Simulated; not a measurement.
System: a (100) slab cut from GaP (F-43m), unrelaxed, ended by Ga above and P below, 10 atoms in the cell.

```xyz
10
Lattice="3.8456 0.0000 0.0000 0.0000 3.8456 0.0000 0.0000 0.0000 27.2365" Properties=species:S:1:pos:R:3 pbc="T T T"
P     0.0000    1.9228    7.5000
Ga    1.9228    1.9228    8.8596
P     1.9228    0.0000   10.2192
Ga    0.0000    0.0000   11.5788
P     0.0000    1.9228   12.9385
Ga    1.9228    1.9228   14.2981
P     1.9228    0.0000   15.6577
Ga    0.0000    0.0000   17.0173
P     0.0000    1.9228   18.3769
Ga    1.9228    1.9228   19.7365
```

DFT PBEsol, scalar-relativistic, plane waves, PAW, no spin polarisation, 7×7×1 k mesh, Gaussian smearing of 0.05 eV.

What does the potential across the slab give for the work function?

The work function is 4.85 eV at the right face and 6.32 eV at the left. The vacuum level is 1.47 eV higher at the left than at the right, so the slab carries a dipole along its normal; the ramp in the vacuum, at or near the edge of the plot, is the dipole correction that keeps each side flat. The outermost atoms are 12.2 Å apart, which leaves 15.0 Å of vacuum in a cell 27.2 Å high.

The atoms aren't at rest in this cell (largest force 0.5 eV/Å), so the relaxed material can differ.

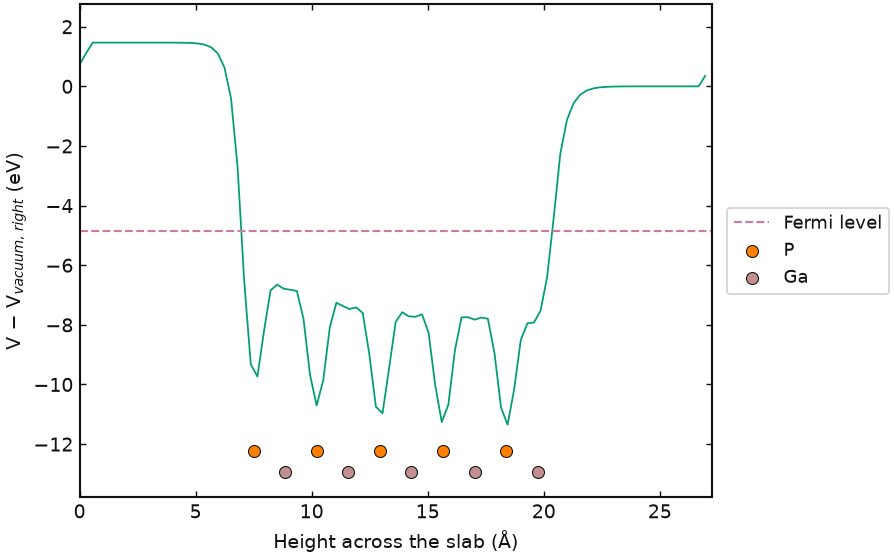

Plane-averaged electrostatic potential energy of an electron across the slab; circles at the bottom mark the heights of the atoms.

The PBEsol single point behind this (10 atoms in its input) needed 52 s of wall time on one thread of Intel Xeon Platinum 8488C (Sapphire Rapids), with a peak memory of 0.69 GiB. The command was `dft run input.yaml --threads 1 --pin off --max-ram 2560MiB --backend cpu --events-out ev --progress --plain --runs-dir out`. The host was shared, and the program was a development build.
